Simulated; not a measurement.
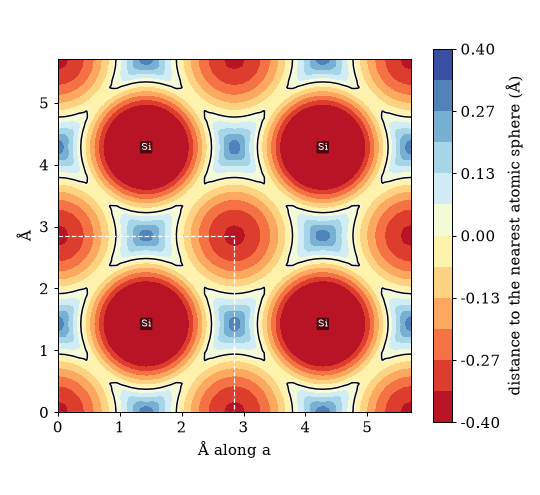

Map of the distance to the nearest atomic sphere in SiOs (Pm-3m, No. 221), computed on the section y = 0.382 (parallel to a and c; the dashed line is one cell). The black line marks the spheres' surfaces; positive values are empty space; unlabelled circles belong to atoms above or below the section.

Hard-sphere model; covalent radii (Cordero): Si 1.11 Å, Os 1.44 Å.

Source of the atomic positions: the geometry relaxed at a target pressure of 40 GPa with the program, DFT PBE, scalar-relativistic, plane waves, PAW.

```cif
data_structure
_symmetry_space_group_name_H-M 'P 1'
_symmetry_Int_Tables_number 1
_cell_length_a 2.8536
_cell_length_b 2.8536
_cell_length_c 2.8536
_cell_angle_alpha 90.000
_cell_angle_beta 90.000
_cell_angle_gamma 90.000
_cell_volume 23.24
loop_
_atom_site_label
_atom_site_type_symbol
_atom_site_fract_x
_atom_site_fract_y
_atom_site_fract_z
_atom_site_occupancy
Si1 Si 0.50000 0.50000 0.50000 1
Os1 Os 0.00000 0.00000 0.00000 1
```

Where is the largest hole in this section, and how large is it?

At 0.000, 0.382, 0.500 (fractional), where the distance reaches 0.36 Å; it is enclosed by 2 Os + 2 Si (then 2 Os). It is the largest hole of the crystal.

How much of the crystal lies outside the spheres?

About 22 % of the cell's volume, and 22 % of this section's area.

What can pass through?

The largest sphere that fits anywhere has a diameter of 0.71 Å; the largest that can travel through the crystal, about 0.3 Å.

Cost: the run behind this (2 atoms in its input) needed 5.1 s of wall time on one thread (processor not recorded). Command: `dft run input.yaml --threads 1 --pin off --max-ram 1331MiB --backend cpu --events-out ev --progress --plain --runs-dir out`. The program was a development build.
